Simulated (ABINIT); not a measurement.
NbW: optical-spectrum calculation (part 1 of 2)

NbW (Cmmm, 2 atoms in the cell), computed with Kohn-Sham DFT of a periodic cell, LDA, PseudoDojo NC SR LDA v0.4 stringent, no spin polarisation (ABINIT 10.8.3).

The structure derives from a Materials Project entry.

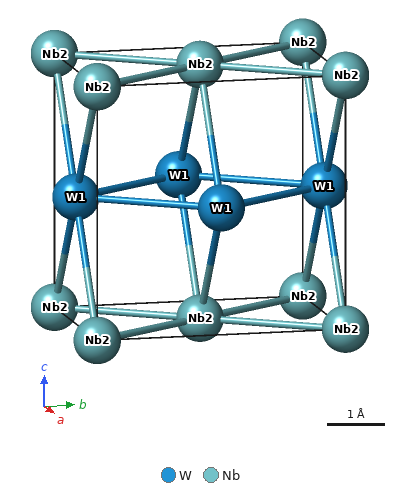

**Figure 1.** The structure (ball-and-stick view of the cell 2 times as large as that of the calculation, set on its symmetry axes, seen slightly off an axis; atoms are numbered from 1 in the order of the input). An atom can appear more than once, as a periodic image. Near neighbours in the periodic cell (some may lie outside the picture): W has 4 Nb at 2.81 Å and 4 W at 2.79 Å; Nb has 4 Nb at 2.79 Å and 4 W at 2.81 Å.

**Input file**
```
# Datasets
ndtset 3

# Pseudopotentials
pp_dirpath "./"
pseudos "W.upf, Nb.upf"

# Structure
acell 5.2727952519 5.2727952519 8.6898955001
rprim
     0.5796732402    -0.8148490257     0.0000000000
     0.5796732402     0.8148490257     0.0000000000
     0.0000000000     0.0000000000     1.0000000000
ntypat 2
znucl 74 41
natom 2
typat 1 2
chkprim 0
chksymtnons 0
tolsym 1.0e-6
xred
            1/2            1/2            1/2
            0.0            0.0            0.0

# Plane-wave basis
ecut 58.0

# k points
ngkpt 14 14 8
nshiftk 1
shiftk 0.0 0.0 0.0
istwfk *1

# Exchange and correlation
ixc 7

# Bands and occupations
occopt 6
tsmear 0.00734986

# SCF cycle
nstep 80

# Output
iomode 3
prteig 0
prtebands 0

# Dataset 1: ground state
nband1 25
tolvrs1 1.0e-12
prtden1 1
prtwf1 0
kptopt1 1

# Dataset 2: empty bands at fixed density
iscf2 -3
getden2 1
nband2 30
nbdbuf2 4
tolwfr2 1.0e-12
nstep2 120
prtden2 0
kptopt2 1

# Dataset 3: wave functions and velocity matrix elements in the full zone
optdriver3 8
wfk_task3 "wfk_optics_fullbz"
getwfk3 2
nband3 26
kptopt3 1
prtevk3 1
inclvkb3 2
```

**File optic.abi**
```
&FILES
 ddkfile_1 = 'runo_DS3_1_EVK.nc',
 ddkfile_2 = 'runo_DS3_2_EVK.nc',
 ddkfile_3 = 'runo_DS3_3_EVK.nc',
 wfkfile = 'runo_DS3_WFK.nc'
/
&PARAMETERS
 broadening = 0.007350,
 domega = 0.002,
 maxomega = 0.8,
 scissor = 0.000000,
 tolerance = 0.002
/
&COMPUTATIONS
 num_lin_comp = 3,
 lin_comp = 11,22,33,
 num_nonlin_comp = 0
/
```

Command:
```bash
mpirun --bind-to none -np 4 abinit run.abi > log 2>&1
optic optic.abi > optic.log 2>&1
```

**The program's output**
```
.Version 10.8.3 of ABINIT
 DATASET    1 : space group Cm m m (# 65); Bravais oC (1-face-center ortho.)
================================================================================
 Values of the parameters that define the memory need for DATASET  1.
     intxc =       0    ionmov =       0      iscf =       7    lmnmax =       8
     lnmax =       8     mgfft =      60  mpssoang =       4    mqgrid =    3001
     natom =       2  nloc_mem =       1    nspden =       1   nspinor =       1
    nsppol =       1      nsym =       8    n1xccc =    2501    ntypat =       2
    occopt =       6   xclevel =       1
       mpw =        4862          nfft =       96000          nkpt =         285
================================================================================
================================================================================

 DATASET    2 : space group Cm m m (# 65); Bravais oC (1-face-center ortho.)
================================================================================
 Values of the parameters that define the memory need for DATASET  2.
     intxc =       0    ionmov =       0      iscf =      -3    lmnmax =       8
     lnmax =       8     mgfft =      60  mpssoang =       4    mqgrid =    3001
     natom =       2  nloc_mem =       1    nspden =       1   nspinor =       1
    nsppol =       1      nsym =       8    n1xccc =    2501    ntypat =       2
    occopt =       6   xclevel =       1
       mpw =        4862          nfft =       96000          nkpt =         285
================================================================================
================================================================================

 DATASET    3 : space group Cm m m (# 65); Bravais oC (1-face-center ortho.)
================================================================================
 Values of the parameters that define the memory need for DATASET  3.
     intxc =       0    ionmov =       0      iscf =       7    lmnmax =       8
     lnmax =       8     mgfft =      60  mpssoang =       4    mqgrid =    3001
     natom =       2  nloc_mem =       1    nspden =       1   nspinor =       1
    nsppol =       1      nsym =       8    n1xccc =    2501    ntypat =       2
    occopt =       6   xclevel =       1
       mpw =        4862          nfft =       96000          nkpt =         285
================================================================================
================================================================================

--------------------------------------------------------------------------------
------------- Echo of variables that govern the present computation ------------
--------------------------------------------------------------------------------
 -outvars: echo values of preprocessed input variables --------
            acell      5.2727952519E+00  5.2727952519E+00  8.6898955001E+00 Bohr
              amu      1.83850000E+02  9.29063800E+01
          chkprim           0
      chksymtnons           0
             ecut      5.80000000E+01 Hartree
           getden1          0
           getden2          1
           getden3          0
           getwfk1          0
           getwfk2          0
           getwfk3          2
             iscf1          7
             iscf2         -3
             iscf3          7
                       outvar_i_n : Printing only first  50 k-points.
              ixc           7
           jdtset        1    2    3
                       outvar_i_n : Printing only first  50 k-points.
         kptrlatt       14    0    0      0   14    0      0    0    8
          kptrlen      6.95191640E+01
            natom           2
            nband1         25
            nband2         30
            nband3         26
           nbdbuf1          0
           nbdbuf2          4
           nbdbuf3          0
           ndtset           3
            ngfft          40      40      60
             nkpt         285
            nstep1         80
            nstep2        120
            nstep3         80
             nsym           8
           ntypat           2
                       prtocc : prtvol=0, do not print more k-points.
                       prtocc : prtvol=0, do not print more k-points.
                       prtocc : prtvol=0, do not print more k-points.
           occopt           6
        optdriver1          0
        optdriver2          0
        optdriver3          8
           prtden1          1
           prtden2          0
           prtden3          1
        prtebands           0
           prteig           0
           prtevk1          0
           prtevk2          0
           prtevk3          1
            prtwf1          0
            prtwf2          1
            prtwf3          1
            rprim      5.7967324020E-01 -8.1484902570E-01  0.0000000000E+00
                       5.7967324020E-01  8.1484902570E-01  0.0000000000E+00
                       0.0000000000E+00  0.0000000000E+00  1.0000000000E+00
          spgroup          65
           tolsym      1.00000000E-06
           tolvrs1     1.00000000E-12
           tolvrs2     0.00000000E+00
           tolvrs3     0.00000000E+00
           tolwfr1     0.00000000E+00
           tolwfr2     1.00000000E-12
           tolwfr3     0.00000000E+00
           tsmear      7.34986000E-03 Hartree
            typat      1  2
         wfk_task1          0
         wfk_task2          0
         wfk_task3          7
                       outvars : Printing only first  50 k-points.
           xangst      1.6174292490E+00  0.0000000000E+00  2.2992473303E+00
                       0.0000000000E+00  0.0000000000E+00  0.0000000000E+00
            xcart      3.0564983086E+00  0.0000000000E+00  4.3449477501E+00
                       0.0000000000E+00  0.0000000000E+00  0.0000000000E+00
             xred      5.0000000000E-01  5.0000000000E-01  5.0000000000E-01
                       0.0000000000E+00  0.0000000000E+00  0.0000000000E+00
            znucl       74.00000   41.00000

================================================================================

 chkinp: Checking input parameters for consistency, jdtset=   1.

 chkinp: Checking input parameters for consistency, jdtset=   2.

 chkinp: Checking input parameters for consistency, jdtset=   3.

================================================================================
== DATASET  1 ==================================================================

--- !DatasetInfo
iteration_state: {dtset: 1, }
dimensions: {natom: 2, nkpt: 285, mband: 25, nsppol: 1, nspinor: 1, nspden: 1, mpw: 4862, }
cutoff_energies: {ecut:  58.0, pawecutdg:  -1.0, }
electrons: {nelect:   4.10000000E+01, charge:   0.00000000E+00, occopt:   6.00000000E+00, tsmear:   7.34986000E-03, }
meta: {optdriver: 0, ionmov: 0, optcell: 0, iscf: 7, paral_kgb: 0, }
...

 Exchange-correlation functional for the present dataset will be:
  LDA: Perdew-Wang 92 LSD fit to Ceperley-Alder data - ixc=7
  J.P.Perdew and Y.Wang, PRB 45, 13244 (1992)

 Real(R)+Recip(G) space primitive vectors, cartesian coordinates (Bohr,Bohr^-1):
 R(1)=  3.0564983 -4.2965321  0.0000000  G(1)=  0.1635859 -0.1163729  0.0000000
 R(2)=  3.0564983  4.2965321  0.0000000  G(2)=  0.1635859  0.1163729  0.0000000
 R(3)=  0.0000000  0.0000000  8.6898955  G(3)=  0.0000000  0.0000000  0.1150762
 Unit cell volume ucvol=  2.2823738E+02 bohr^3
 Angles (23,13,12)=  9.00000000E+01  9.00000000E+01  1.09144873E+02 degrees

 getcut: wavevector=  0.0000  0.0000  0.0000  ngfft=  40  40  60
         ecut(hartree)=     58.000   => boxcut(ratio)=   2.01399

--- Pseudopotential description ------------------------------------------------
- pspini: atom type   1  psp file is ./W.upf
  74.00000  28.00000  180309                  znucl, zion, pspdat
12 -1012 3 -1 1380                            pspcod,pspxc,lmax,lloc,mmax
     nproj     2     2     2     2

- pspini: atom type   2  psp file is ./Nb.upf
  41.00000  13.00000  180309                  znucl, zion, pspdat
12 -1012 2 -1 1640                            pspcod,pspxc,lmax,lloc,mmax
     nproj     2     2     2     0

   2.36558556E+03                                ecore*ucvol(ha*bohr**3)
--------------------------------------------------------------------------------

================================================================================

--- !BeginCycle
iteration_state: {dtset: 1, }
solver: {iscf: 7, nstep: 80, nline: 4, wfoptalg: 0, }
tolerances: {tolvrs: 1.00E-12, }
...

     iter   Etot(hartree)      deltaE(h)  residm     vres2
 ETOT  1  -388.18744144726    -3.882E+02 1.513E+00 5.932E+04
 ETOT  2  -383.16526786670     5.022E+00 2.513E-01 2.970E+05
 ETOT  3  -397.11020355964    -1.394E+01 1.846E-01 1.016E+05
 ETOT  4  -395.21552338704     1.895E+00 5.009E-02 1.410E+05
 ETOT  5  -403.58699981505    -8.371E+00 8.798E-02 3.840E+03
 ETOT  6  -403.84543934960    -2.584E-01 1.947E-01 1.365E+03
 ETOT  7  -403.88028011625    -3.484E-02 3.658E-01 1.962E+03
 ETOT  8  -403.91237430051    -3.209E-02 2.332E-02 2.849E+03
 ETOT  9  -404.05090278083    -1.385E-01 9.207E-02 1.407E+02
 ETOT 10  -404.05022072501     6.821E-04 2.174E-01 1.520E+02
 ETOT 11  -404.05872342779    -8.503E-03 4.833E-02 4.793E+00
 ETOT 12  -404.05892580493    -2.024E-04 1.307E-02 1.459E+00
 ETOT 13  -404.05899924819    -7.344E-05 7.028E-03 6.368E-04
 ETOT 14  -404.05899928034    -3.215E-08 6.872E-03 9.171E-04
 ETOT 15  -404.05899932702    -4.668E-08 1.971E-03 5.820E-05
 ETOT 16  -404.05899933035    -3.332E-09 3.000E-03 1.251E-07
 ETOT 17  -404.05899933037    -2.063E-11 8.924E-04 4.612E-09
 ETOT 18  -404.05899933037     4.832E-12 1.556E-03 1.407E-09
 ETOT 19  -404.05899933036     9.607E-12 5.565E-04 1.025E-11
 ETOT 20  -404.05899933036    -7.958E-13 1.639E-03 5.097E-14

 At SCF step   20       vres2   =  5.10E-14 < tolvrs=  1.00E-12 =>converged.

 Cartesian components of stress tensor (hartree/bohr^3)
  sigma(1 1)=  4.01202357E-04  sigma(3 2)=  0.00000000E+00
  sigma(2 2)=  3.98767603E-04  sigma(3 1)=  0.00000000E+00
  sigma(3 3)=  4.13670573E-04  sigma(2 1)=  0.00000000E+00
```

Cost: the ABINIT run behind this (2 atoms in its input) needed 14 min of wall time on 4 MPI ranks of Arm Neoverse V2. The host was shared with other jobs, which can slow a run.
